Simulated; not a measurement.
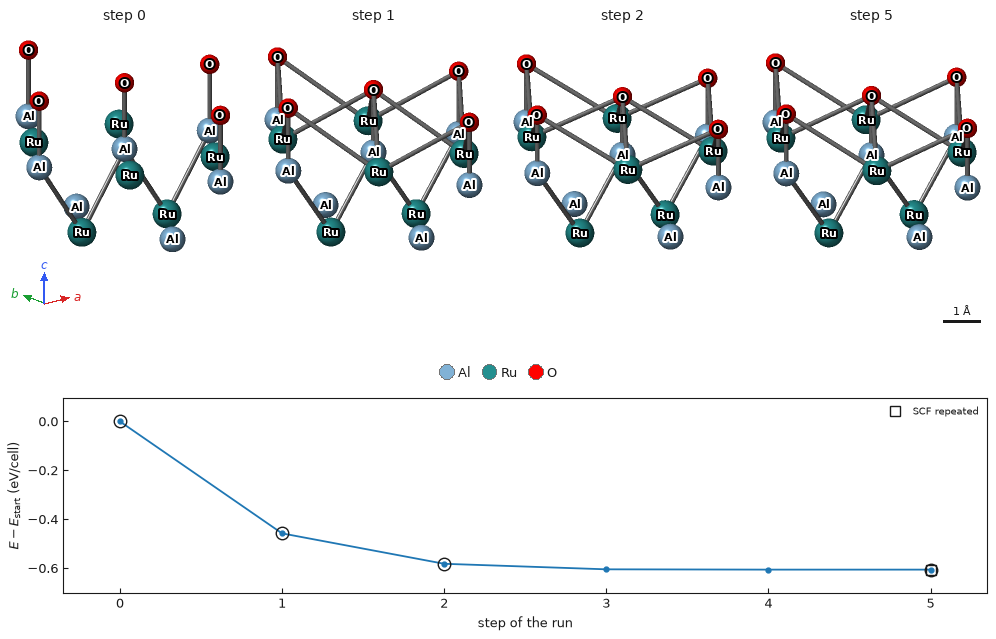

Frames of a constrained relaxation of a slab of composition Al₄Ru₄O (cut from the Pm-3m phase), marked on the history of the run. Style: ball-and-stick. Shown: the atoms within 5.0 Å of the atom that moves most (axes of the 3 × 2 repeat of the cell, outlined in the plane, without the vacuum), from a free direction.

Case: O put at a top Al site. The slab is the (1 1 0) face of AlRu with O on it. 4 atoms are held fixed.

Method: DFT PBEsol, scalar-relativistic, plane waves, PAW. (plane-wave cutoff 420 eV; k-point mesh 10 × 7 × 1; occupations gaussian; smearing width 0.1 eV; no spin polarisation; dipole correction; atoms relaxed in a fixed cell; force threshold 0.03 eV/Å; at most 70 steps)

Q: Describe the path.

A: After 4 accepted moves (5 points after the start) the energy has fallen by 0.606 eV per cell of the calculation. The largest force component goes from 3.5 to 0.021 eV/Å. 1 step only repeated the SCF at the same geometry. The atom that moves furthest is the O atom (0.37 Å along the normal (−c)). By element the largest moves are O 0.37 Å, Al 0.17 Å, Ru 0.12 Å. The cell stays as it was. Among the contacts that change: O–Ru 3.201 → 2.937 Å, Al–O 1.880 → 1.683 Å, Al–Ru 2.578 → 2.455 Å, Al–Ru 2.560 → 2.607 Å. Bond angles that change, for instance: Al–Ru–Al 70.5° → 74.6°, Ru–Al–Ru 70.5° → 74.6°, Ru–Al–O 144.7° → 142.7°. The run took 2.7 min on 2 threads of Intel(R) Xeon(R) Platinum 8259CL CPU @ 2.50GHz (Skylake/Cascade Lake), with other jobs on the host, peak memory 0.76 GiB. From step 0 to 1: the O atom moves most (0.20 Å), energy −0.458 eV per cell of the calculation. From step 1 to 2: the O atom moves most (0.20 Å), energy −0.124 eV per cell of the calculation. From step 2 to 5: a Ru atom moves most (0.04 Å), energy −23.9 meV per cell of the calculation.

| step | E − E(0), meV/atom | largest force component, eV/Å | note |
| --- | --- | --- | --- |
| 0 | 0.00 | 3.4931 |  |
| 1 | -50.85 | 2.2093 |  |
| 2 | -64.66 | 1.1082 |  |
| 3 | -67.18 | 0.1314 |  |
| 4 | -67.31 | 0.0208 |  |
| 5 | -67.31 | 0.0212 | same geometry, SCF repeated |

Limits of the set-up: the periodic images lie only 3.0 Å apart, so the values are limited by the cell's size.
